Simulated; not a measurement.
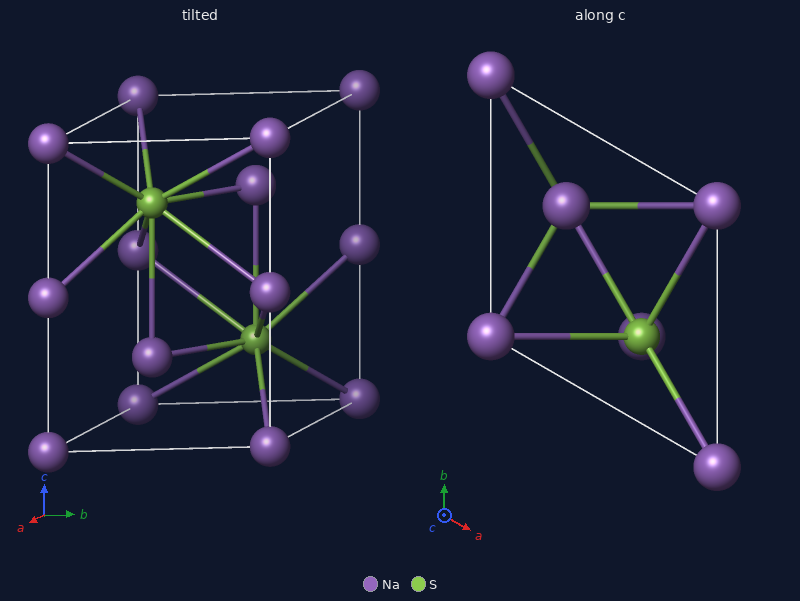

Figure: ball-and-stick view slightly off an axis and along the c axis. The frame is the conventional unit cell; atoms at its boundary are shown with their periodic copies.

Treated as bonds: Na–S up to 3.52 Å (cut-off distances).

### Work out the formula from the picture.

Na$_{2}$S. The cell holds 4 Na, 2 S, counting shared atoms by their share.

### Identify the Bravais lattice.

Primitive hexagonal.

### Determine the space group.

P6_3/mmc (No. 194), with Na on 2d, Na on 2a and S on 2c.

### Give the prototype.

Ni₂In type.

### Does the bonding give isolated units, chains, sheets or a framework?

The bonds build a three-dimensional framework.

The model was built from a structure listed in the Materials Project. Earlier steps of the study may have refined or changed the cell and positions. It was the input of a calculation with the program.

The PBE single point behind this (6 atoms in its input) took 4.2 s on one thread of Arm Neoverse V2, with a peak memory of 0.35 GiB. The host was shared, so the time is rough. The program was a development build.
